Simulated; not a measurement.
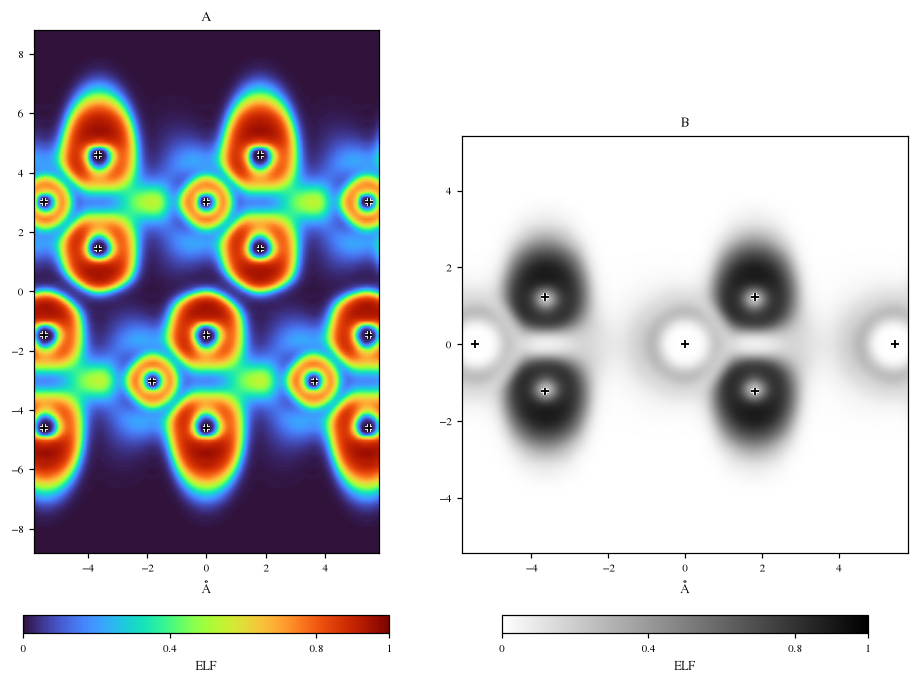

The electron localisation function of 2 systems, each on a plane through atoms (crosses mark nuclei in the plane).

The calculation used DFT PBE+D3(BJ), scalar-relativistic, plane waves, PAW.

System 1: SnO$_{2}$ (slab), the (110) plane of the calculation cell, a cut from vacuum to vacuum. Changed on purpose from its base cell (biaxial strain +0.020, atoms relaxed).

```
Sn O
1.0
     3.15218    0.00000    0.00000
    -1.57609    2.72987    0.00000
     0.00000    0.00000   32.00000
Sn O
1 2
Direct
  0.00000 0.00000 0.50000
  0.33333 0.66667 0.53830
  0.33333 0.66667 0.46170
```

System 2: WS$_{2}$ (slab), the (100) plane of the calculation cell, a cut from vacuum to vacuum. 

```yaml
crystal:
  lattice:
    - [5.46844, 0.00000, 0.00000]
    - [-2.73422, 4.73580, 0.00000]
    - [0.00000, 0.00000, 31.26937]
  atoms:
    - { symbol: S, position: [0.33346, 0.33347, 0.23852] }
    - { symbol: S, position: [0.66675, 0.00015, 0.23852] }
    - { symbol: S, position: [0.00004, 0.66675, 0.23852] }
    - { symbol: W, position: [0.66675, 0.66683, 0.28896] }
    - { symbol: W, position: [0.00012, 0.33346, 0.28895] }
    - { symbol: W, position: [0.33338, 0.00009, 0.28895] }
    - { symbol: S, position: [0.33349, 0.33346, 0.33925] }
    - { symbol: S, position: [0.66675, 0.00020, 0.33925] }
    - { symbol: S, position: [0.00002, 0.66672, 0.33925] }
    - { symbol: S, position: [0.00017, 0.00004, 0.43200] }
    - { symbol: S, position: [0.33344, 0.66666, 0.43199] }
    - { symbol: S, position: [0.66681, 0.33341, 0.43231] }
    - { symbol: W, position: [0.33280, 0.33332, 0.48245] }
    - { symbol: W, position: [0.66684, 0.99941, 0.48243] }
    - { symbol: W, position: [0.00079, 0.66739, 0.48244] }
    - { symbol: S, position: [0.00009, 0.00008, 0.53299] }
    - { symbol: S, position: [0.33352, 0.66679, 0.53288] }
    - { symbol: S, position: [0.66688, 0.33332, 0.53327] }
```

Match each panel to its system.

Answer. Panel A is system 2, WS$_{2}$: the plane holds S and W. W–S (2.41 Å): the ELF peaks at about 0.85 in the valence shell of S, 0.8 Å from its nucleus, and is about 0.50 at the midpoint. Panel B is system 1, SnO$_{2}$: the plane holds Sn and O. Sn–O (2.19 Å): the ELF peaks at about 0.80 in the valence shell of O, 0.6 Å from its nucleus, and is about 0.25 at the midpoint: no localised pair shows between them.

Wall time of the runs: PBE+D3(BJ) relaxation (3 atoms), 18 s on one thread; PBE+D3(BJ) single point (18 atoms), 28 s on 8 threads. They ran on AMD EPYC 9R45 (Zen 5). Launch command of the longer: `dft run input.yaml --threads 8 --pin off --max-ram 20480MiB --backend cpu --events-out ev --progress --plain --runs-dir out`. This isn't a like-for-like benchmark. The hosts were shared, so the times are rough. The program was a development build.
